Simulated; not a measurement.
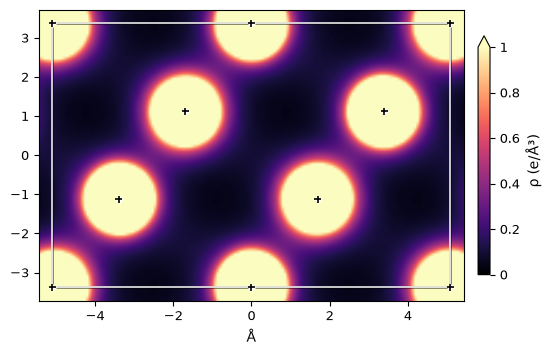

The valence pseudo-density on a plane through atoms (crosses mark nuclei in the plane).

The calculation used an electronic-structure code, DFT PBEsol, scalar-relativistic, plane waves, PAW.

Candidates:
A. Pb, a = 3.47 Å, b = 3.47 Å, c = 5.73 Å, α = 90.00°, β = 90.00°, γ = 120.00°. Space group P6₃/mmc; a cell that goes back to a database of computed crystals (as listed there, or changed since), not necessarily the ambient phase.
B. BiPd, a = 3.90 Å, b = 3.90 Å, c = 10.18 Å, α = 90.00°, β = 90.00°, γ = 120.00°. Space group R-3m; a generated structure, not necessarily the stable one; computed without spin polarisation.
C. Ti, a = 2.90 Å, b = 2.90 Å, c = 4.59 Å, α = 90.00°, β = 90.00°, γ = 120.00°. Space group P6₃/mmc; a cell that goes back to a database of computed crystals (as listed there, or changed since), not necessarily the ambient phase; computed without spin polarisation.

Q: Which candidate gave the map?

A: Candidate B: BiPd on the (110) plane of the conventional cell, which holds Bi and Pd. Bi–Pd (2.82 Å): ρ at the midpoint is about 0.32 e/Å³.

Time and hardware: 3 timed runs behind this (PBEsol cell relaxation; inputs of 2 to 6 atoms) took 13 s to 5.2 min of wall time each, on one thread of AMD EPYC 9R14 (Zen 4) or Intel Xeon Platinum 8488C (Sapphire Rapids). The hosts were shared, and the program was a development build.
